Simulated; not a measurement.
## Single-point calculation of In31SnSb32 (part 1 of 2)

- system: In31SnSb32 (defect cell, 64 atoms in the cell)
- method: DFT PBE, scalar-relativistic, plane waves, PAW, spin-polarised

The structure derives from a Materials Project entry.

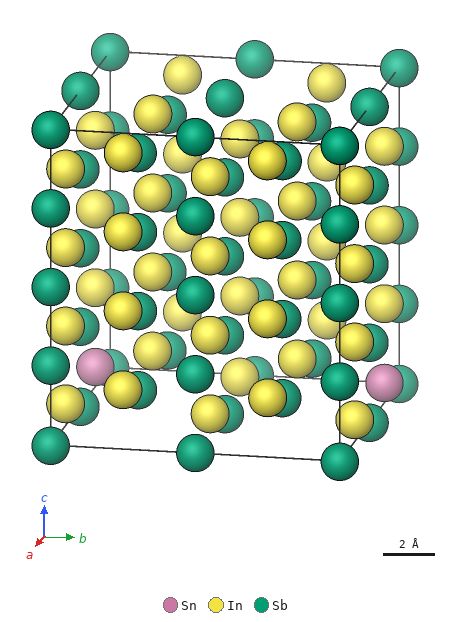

*The input geometry (spheres-only view of the cell of the calculation, seen slightly off an axis). An atom can appear more than once, as a periodic image.*

Summary:

```csv
quantity,value
outcome,converged
electrons treated,897
free energy,−387065.3222 eV
Fermi energy,9.565 eV
gap on the k-point mesh,none (metallic)
net moment of the cell,2.73 μB
integrated absolute moment,2.86 μB
largest force (length of the vector),0.016 eV/Å
hardware,"8 threads of Arm Neoverse N1, 98 GiB of memory available, shared host"
wall time,2.3 min (CPU time 17 min)
peak memory,7.6 GiB
```

Remarks:

Notes on the run: no lower state was ruled out. The k-point mesh may be coarse for a cell of this size, so the results may not be converged.

Input file:
```yaml
crystal:
  lattice:
    - [11.77896, 0.0, 0.0]
    - [0.0, 11.77896, 0.0]
    - [0.0, 0.0, 13.091016]
  atoms:
    - { symbol: Sn, position: [0.2497036473, 0.0003470339, 0.0624856319] }
    - { symbol: In, position: [0.7495283001, 0.0001901268, 0.0689077033] }
    - { symbol: In, position: [-0.0006353334, 0.2499766893, 0.1875811587], spin: 0.01 }
    - { symbol: In, position: [0.2498832484, 0.5001768798, 0.0559519767] }
    - { symbol: In, position: [0.2500894658, 3.90022e-05, 0.3133812347] }
    - { symbol: In, position: [0.5007944587, 0.2498585919, 0.1874083899], spin: 0.01 }
    - { symbol: In, position: [0.7499135991, 0.5001365857, 0.0625593584] }
    - { symbol: In, position: [0.7501645423, 0.0001139069, 0.315310134] }
    - { symbol: In, position: [-0.000544535, 0.7503077193, 0.1874262476], spin: 0.01 }
    - { symbol: In, position: [-0.0001477289, 0.2505919136, 0.4374622657], spin: 0.01 }
    - { symbol: In, position: [0.2501083571, 0.5000771825, 0.3126334339] }
    - { symbol: In, position: [0.5007662745, 0.7502863606, 0.1875294686], spin: 0.01 }
    - { symbol: In, position: [0.2500319876, 0.0001506231, 0.5624535083] }
    - { symbol: In, position: [0.500311218, 0.2505477516, 0.4374684357], spin: 0.01 }
    - { symbol: In, position: [0.7501905345, 0.5001116431, 0.3115496141] }
    - { symbol: In, position: [0.7500133641, 0.0001245044, 0.563343974] }
    - { symbol: In, position: [-0.00015005, 0.7497686905, 0.4374472638], spin: 0.01 }
    - { symbol: In, position: [-0.0004002765, 0.2504997715, 0.6874582378], spin: 0.01 }
    - { symbol: In, position: [0.250073129, 0.5001242788, 0.5615569672] }
    - { symbol: In, position: [0.5003595208, 0.7497487383, 0.4374310331], spin: 0.01 }
    - { symbol: In, position: [0.2499626102, 0.0003511668, 0.8115591707] }
    - { symbol: In, position: [0.5004155415, 0.250458186, 0.6874986039], spin: 0.01 }
    - { symbol: In, position: [0.7500567703, 0.5001856497, 0.5624210731] }
    - { symbol: In, position: [0.7500304086, 0.0004273431, 0.8123071413] }
    - { symbol: In, position: [-0.0003475731, 0.7500287021, 0.6874920306], spin: 0.01 }
    - { symbol: In, position: [9.35326e-05, 0.2508530645, 0.9374915811], spin: 0.01 }
    - { symbol: In, position: [0.2500635969, 0.5004829816, 0.8097193429] }
    - { symbol: In, position: [0.500400159, 0.7499492676, 0.687470999], spin: 0.01 }
    - { symbol: In, position: [0.4997780873, 0.2507753638, 0.9373623221], spin: 0.01 }
    - { symbol: In, position: [0.7499823062, 0.5004291167, 0.8133228426] }
    - { symbol: In, position: [0.0001809535, 0.7494739978, 0.9374480017], spin: 0.01 }
    - { symbol: In, position: [0.4998876607, 0.749352859, 0.9376535029], spin: 0.01 }
    - { symbol: Sb, position: [0.0002817097, 0.0001898919, -0.0023205723], spin: 0.03 }
    - { symbol: Sb, position: [0.499190883, 0.000199134, -0.0023297813], spin: 0.03 }
    - { symbol: Sb, position: [-0.0007032912, 0.5001999466, -1.65911e-05], spin: 0.03 }
    - { symbol: Sb, position: [-0.0002257319, 0.0001100274, 0.2512747683], spin: 0.05 }
    - { symbol: Sb, position: [0.2500004126, 0.2496657213, 0.1273139872], spin: 0.03 }
    - { symbol: Sb, position: [0.5004830248, 0.4999614004, 0.0001600174], spin: 0.03 }
    - { symbol: Sb, position: [0.5004439614, 8.79161e-05, 0.2513807042], spin: 0.05 }
    - { symbol: Sb, position: [0.7501113376, 0.2506755156, 0.1248352642], spin: 0.03 }
    - { symbol: Sb, position: [0.0007099849, 0.5001669285, 0.2496076508], spin: 0.05 }
    - { symbol: Sb, position: [0.2501278226, 0.7507482593, 0.1271112321], spin: 0.03 }
    - { symbol: Sb, position: [-0.0002461805, 0.0001213662, 0.5000879007], spin: 0.05 }
    - { symbol: Sb, position: [0.2500957031, 0.2496554449, 0.3756183227], spin: 0.05 }
    - { symbol: Sb, position: [0.4994709846, 0.50011475, 0.2496142262], spin: 0.05 }
    - { symbol: Sb, position: [0.7500430528, 0.7496529744, 0.124794825], spin: 0.03 }
    - { symbol: Sb, position: [0.5003355162, 7.17938e-05, 0.5000646681], spin: 0.05 }
    - { symbol: Sb, position: [0.7500561095, 0.2505268314, 0.3752450726], spin: 0.06 }
    - { symbol: Sb, position: [-0.000264949, 0.5001462973, 0.4999064488], spin: 0.05 }
    - { symbol: Sb, position: [0.2501054397, 0.7505050386, 0.3756654829], spin: 0.05 }
    - { symbol: Sb, position: [0.0003679586, 0.0002499426, 0.7492478005], spin: 0.05 }
    - { symbol: Sb, position: [0.2500496812, 0.2503865286, 0.6248863935], spin: 0.05 }
    - { symbol: Sb, position: [0.500328066, 0.5002016975, 0.4998928846], spin: 0.05 }
    - { symbol: Sb, position: [0.7500959413, 0.7497346015, 0.3752125288], spin: 0.06 }
    - { symbol: Sb, position: [0.4996426427, 0.0002084977, 0.7492906479], spin: 0.06 }
    - { symbol: Sb, position: [0.7499657792, 0.2505357613, 0.6250107426], spin: 0.05 }
    - { symbol: Sb, position: [-0.0003420142, 0.5002329339, 0.749684341], spin: 0.06 }
    - { symbol: Sb, position: [0.2500068009, 0.7499165954, 0.624806479], spin: 0.05 }
    - { symbol: Sb, position: [0.2499495124, 0.2506875719, 0.8735339305], spin: 0.05 }
    - { symbol: Sb, position: [0.5003342599, 0.5002050704, 0.7496695606], spin: 0.06 }
    - { symbol: Sb, position: [0.7500527666, 0.7497959325, 0.6250804964], spin: 0.05 }
    - { symbol: Sb, position: [0.7499112353, 0.2497032984, 0.8752526217], spin: 0.05 }
    - { symbol: Sb, position: [0.2500496839, 0.7500394705, 0.8736381601], spin: 0.05 }
    - { symbol: Sb, position: [0.7499476657, 0.7510289245, 0.8753226661], spin: 0.05 }
magnetization:
  spin_polarized: true
basis:
  ecutwfc: 420
  fft_grid_basis: typed
kpoints:
  mp_grid: { grid: [1, 1, 1] }
hamiltonian:
  xc: pbe
  pseudopotentials: { kind: paw }
scf:
  occupations: { method: gaussian, width: 0.05 }
  n_extra_bands: 23
output:
  forces: true
  stress: false
  eigenvalues: true
  bader: false
  write_density: false
  volumetric_format: npy
  populations: true
  band_densities:
    - { e_range: [-0.25, 0.25] }
    - { e_range: [-1.2, 0.0] }
    - { e_range: [0.0, 1.2] }
    - { e_range: [-0.14, 0.05] }
    - { e_range: [0.4, 0.55] }
    - { e_range: [-1.36, -0.52] }
    - { e_range: [1.01, 1.36] }
  dos:
    e_range: [-30, 8]
    de: 0.02
    method: { smearing: { sigma: 0.03, scheme: gaussian } }
    projected: { site_lists: { In: [In], Sb: [Sb], Sn: [Sn] } }
checkpoint:
  read: start.run
  write: ck
  compress: false
  write_wavefunctions: false
  write_every: 100000
```

Launched with:
```bash
dft run input.yaml --threads 8 --pin off --max-ram 16384MiB --backend cpu --events-out ev --progress --plain --runs-dir out
```

What the program printed:
```
Warning: the band count 472 (scf.n_extra_bands) hosts the net moment |M| = 1.6500 μB (N_el = 897) but caps the reachable moment at 2·n_bands − N_el = 47.0000 μB, below the 540 bands that the automatic rule leaves for it — a moment growing past the seed, or the majority channel's smearing tail, pins there with fewer empty majority states than that count leaves; raise or omit scf.n_extra_bands unless the cap is intended
Warning: checkpoint.read: spin seed differs: saved 4fc5c18d6a01…, current d7bf829fc6a1…; the loaded state replaces the seed-built initial guess (but the starting_ns of a DFT+U solve that opens without the state's occupation matrices), so the run may converge into the producing seed's basin, or, where the symmetry group that follows from this deck's starting moments and starting_ns does not hold the saved magnetisation, lose that magnetisation at its first build. Where atoms have moved since the state was saved, this difference can also decide whether moments are moved with them. A self-consistent run of this deck without the state starts from its starting moments and, under a DFT+U term, its starting_ns
scf.n_extra_bands = 23 over 449 filled bands (N_el = 897.0): the run solves 472 bands
Engine: dft, aarch64-unknown-linux-gnu
Pseudopotentials: kind: paw
Pseudopotential: Sn, paw, valence charge 14, recommended cutoff 420 eV (normal), Sn.paw
Pseudopotential: In, paw, valence charge 13, recommended cutoff 420 eV (normal), In.paw
Pseudopotential: Sb, paw, valence charge 15, recommended cutoff 420 eV (normal), Sb.paw
Functional definition: PBE
  parameter kappa = 0.804
  parameter beta = 0.06672455060314922
  exchange = pbe_x(kappa = kappa, mu = beta*pi^2/3)
  correlation = pbe_c(beta = beta)
Crystal: 64 atoms, lattice volume = 1816.299 Å³
Basis set: ecut = 420 eV, 35507 PW (Γ), exchange–correlation on 160×160×180 points (8 copies of the dense FFT grid, shifted against one another)
Bands: 472, of which v1, the nominal top of the filled ones, is band 449 counted from 1 (448 counted from 0)
Symmetry: 1 space group operations
Space group: P1 (ITA 1), of the structure as read, at distance tolerance 1.2e-4 Å
Magnetic group: BNS 1.1 (UNI 1), of the structure as read, at distance tolerance 1.2e-4 Å
k-points: 1
Non-local potential: Sn, projectors of the file, l = 0: 2, l = 1: 2, l = 2: 2, l = 3: 2
Non-local potential: In, projectors of the file, l = 0: 2, l = 1: 2, l = 2: 2, l = 3: 2
Non-local potential: Sb, projectors of the file, l = 0: 2, l = 1: 2, l = 2: 2, l = 3: 2
PAW form: soft (Blöchl's): semilocal exchange-correlation on the pseudo side does not see the compensation charge
PAW one-centre angular grid: Sn, 590 points (default); XC on 64 Gauss nodes
PAW one-centre angular grid: In, 590 points (default); XC on 64 Gauss nodes
PAW one-centre angular grid: Sb, 590 points (default); XC on 64 Gauss nodes
Initial density: read from a saved state, or passed on in memory by an earlier SCF of this step, an earlier step, the calling program or the single point that the run made first
Stability of the state it starts from, as read at its close in the collinear treatment: not read negative (Ritz values of 1 − χ₀K, real part plus size of imaginary part, from 0.52 to 0.67, by its mixing steps under no symmetry); its run was given moments
Starting moments: Σ|m| = 1.65 μB on 48 of 64 sites; this step starts from the density that it was given
Initial wavefunctions: pseudopotential atomic-orbital guess
Functional: x = pbe(κ = 0.804, μ = 0.2195149727645171), c = pbe(β = 0.06672455060314922)
iter 1 solved again at ethr=4.01e-7 eV; its pass at ethr=3.10e-3 eV (dr2=3.60e-3 eV) is discarded
```
